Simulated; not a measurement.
HfPt

Space group Cmcm; the calculation finds a residual pressure of about 5 GPa at this fixed cell. The cell comes from a database of computed structures, not from a measurement.

The calculation's input:

```
crystal:
  lattice:
    - [3.36970902, 0.0, 0.0]
    - [0.0, 0.0, -4.2631372]
    - [-1.68485451, 5.16014616, 0.0]
  atoms:
    - { symbol: Hf, position: [0.14230623, 0.25, 0.28461246] }
    - { symbol: Hf, position: [0.85769377, 0.75, 0.71538754] }
    - { symbol: Pt, position: [0.40688342, 0.25, 0.81376684] }
    - { symbol: Pt, position: [0.59311658, 0.75, 0.18623316] }
basis:
  ecutwfc: 500
  fft_grid_basis: typed
kpoints:
  mp_grid: { grid: [10, 8, 10] }
hamiltonian:
  xc: pbe
  pseudopotentials: { kind: paw }
scf:
  occupations: { method: gaussian, width: 0.05 }
output:
  forces: true
  stress: true
  eigenvalues: true
  bader: true
  write_density: true
  volumetric_format: npy
  elf: true
```

Launched as:

```sh
dft run input.yaml --threads 1 --pin off --max-ram 2560MiB --backend cpu --events-out ev --progress --plain --runs-dir out
```

The picture shows the conventional cell (a = 3.37 Å, b = 10.32 Å, c = 4.26 Å, α = 90.00°, β = 90.00°, γ = 90.00°).

Method: DFT PBE, scalar-relativistic, plane waves, PAW.

Q: What will a map of ρ − Σ ρ(atoms) show?

A: Hf–Pt (2.73 Å): Δρ is +0.1 e/Å³ at the midpoint, where it peaks: bond charge of a polar bond. Pt–Pt (2.87 Å): Δρ is +0.05 e/Å³ at the midpoint. Hf–Hf (3.37 Å): Δρ is −0.006 e/Å³ at the midpoint. Over the whole cell, outside the masked cores, the largest gain, 0.1 e/Å³, lies 1.3 Å from a platinum nucleus and 1.5 Å from a hafnium one, and the largest loss lies at the edge of the masked core of Pt. The rearranged charge, half the integral of |Δρ|, is about 0.35 e an atom. Bader charges: Hf +1.73 and Pt −1.73 e. Among metals such charges hang on how the charge between the atoms is shared out.

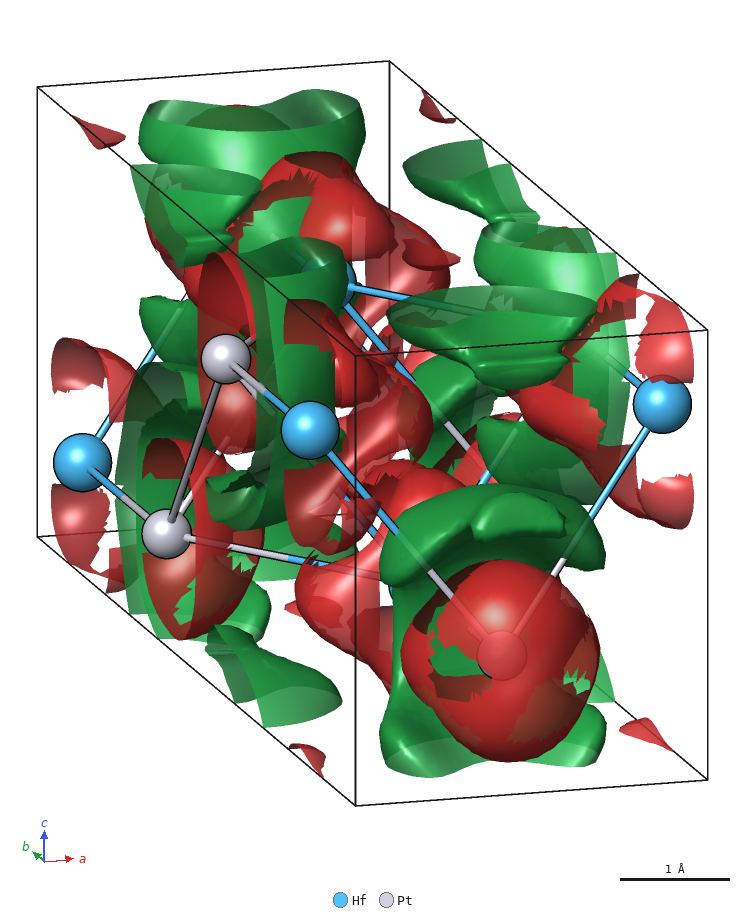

Computed deformation density: green surfaces at +0.05 and red ones at −0.05 e/Å³, in the conventional cell seen slightly off an axis (the regions close to the nuclei are left out).

Cores are masked to 1.0 Å (Hf) and 0.9 Å (Pt).

In a PAW calculation such maps are meaningful between the atoms, not at the nuclei.

Time and hardware: the run behind this (4 atoms in its input) took 2.2 min (wall time) on one thread of Arm Neoverse N1, with a peak memory of 0.72 GiB. The host was shared with other jobs. The program was a development build.
